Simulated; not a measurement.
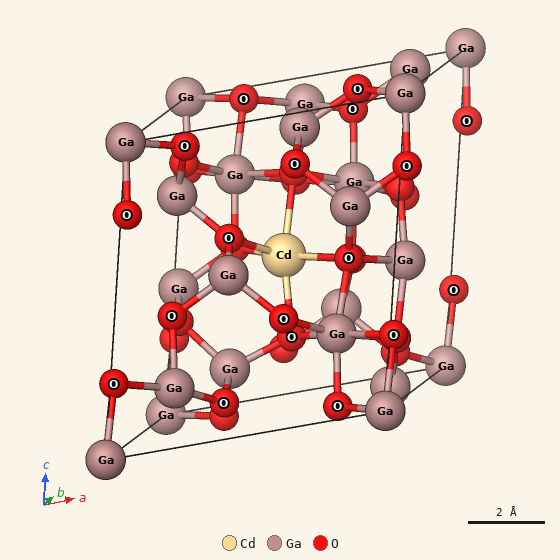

Crystal structure, ball-and-stick style, seen slightly off an axis. The supercell is outlined; an atom on or near a face, edge or corner is repeated at each equivalent position. The host is Ga$_{2}$O$_{3}$, in a cell of 40 sites, and the cell is neutral.

### Which defect is modelled here, and what are its neighbours?

Cadmium on a gallium site (a substitutional impurity). It is bonded to six O in a distorted octahedral arrangement at about 2.2 to 2.3 Å.

Computational set-up: DFT PBE, scalar-relativistic, plane waves, PAW, an energy cutoff of 420 eV, a 2×2×2 sampling of the Brillouin zone, Gaussian smearing of 0.02 eV, collinear spins.

### Is the defect spin-polarised?

Yes, a net moment of 1.0 μB per cell in this solution.

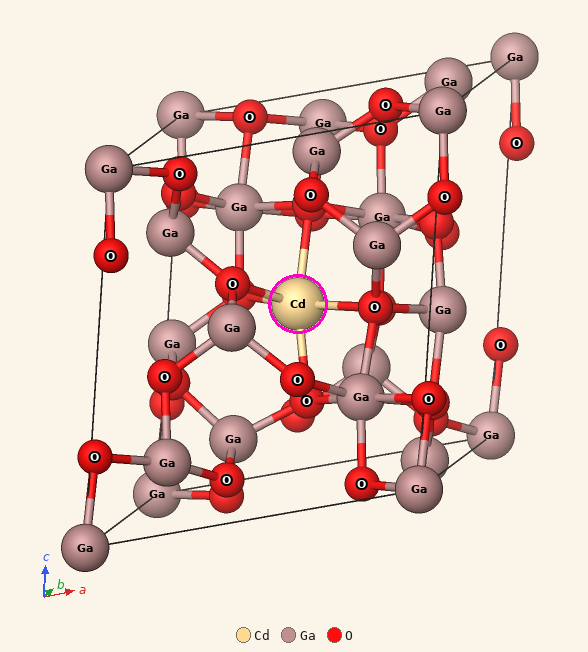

The same cell with a ring at the defect's site.

The atoms were relaxed in the host's cell with the program, DFT PBE, scalar-relativistic, plane waves, PAW.

Timing: the PBE relaxation behind this (40 atoms in its input) took 3.4 min on 8 threads of Arm Neoverse V2, with a peak memory of 3.7 GiB. The command was `dft run input.yaml --threads 8 --pin off --max-ram 16384MiB --backend cpu --events-out ev --progress --plain --runs-dir out`. The machine was shared, and the program was a development build.
